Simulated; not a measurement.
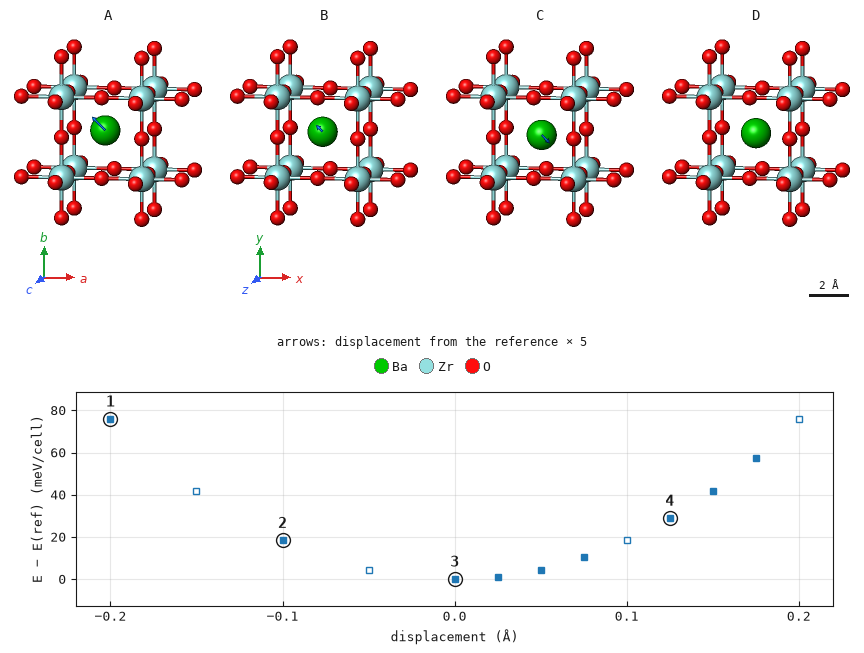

Energy scan for a crystal of BaZrO3 (Pm-3m), in which the whole Ba sublattice is shifted rigidly, along Cartesian [1 -1 0], all else fixed. The frames are shuffled; the numbered points of the plot belong to them. Hollow markers are points alike by symmetry, not computed again. The picture is a ball-and-stick view of the cell of the calculation, seen along the c axis, with a slight tilt. Blue arrows: displacements from the reference.

These are results of an electronic-structure code, DFT PBE, scalar-relativistic, plane waves, PAW, not measurements. Settings: plane-wave cutoff 420 eV; k-point mesh 6 × 6 × 6; occupations gaussian; smearing width 0.05 eV; no spin polarisation. Energies (free energies at the smearing named) are counted from the cell as listed in its source, which wasn't relaxed.

**Which frame belongs to which numbered point?**

Point 1 is frame A (the displacement −0.20 Å, 75.9 meV/cell); 2 is frame B (the displacement −0.10 Å, 18.4 meV/cell); 3 is frame D (the displacement 0.00 Å, 0.0 meV/cell); 4 is frame C (the displacement 0.125 Å, 28.9 meV/cell). Of the computed points the lowest is at the displacement 0.00 Å, 0.0 meV/cell. The curvature at zero is about 3.6 eV/Å² per cell. The well is symmetric. The distortion takes the space group from Pm-3m to Amm2.

Run times: 9 of the runs behind this (PBE single point; inputs of 5 atoms) needed 3.4 to 14 s of wall time each (median 9.8 s), on one thread of Arm Neoverse V1. Launch command: `dft run input.yaml --threads 1 --pin off --max-ram 2560MiB --backend cpu --events-out ev --progress --plain --runs-dir out`. The hosts were shared, and the program was a development build.
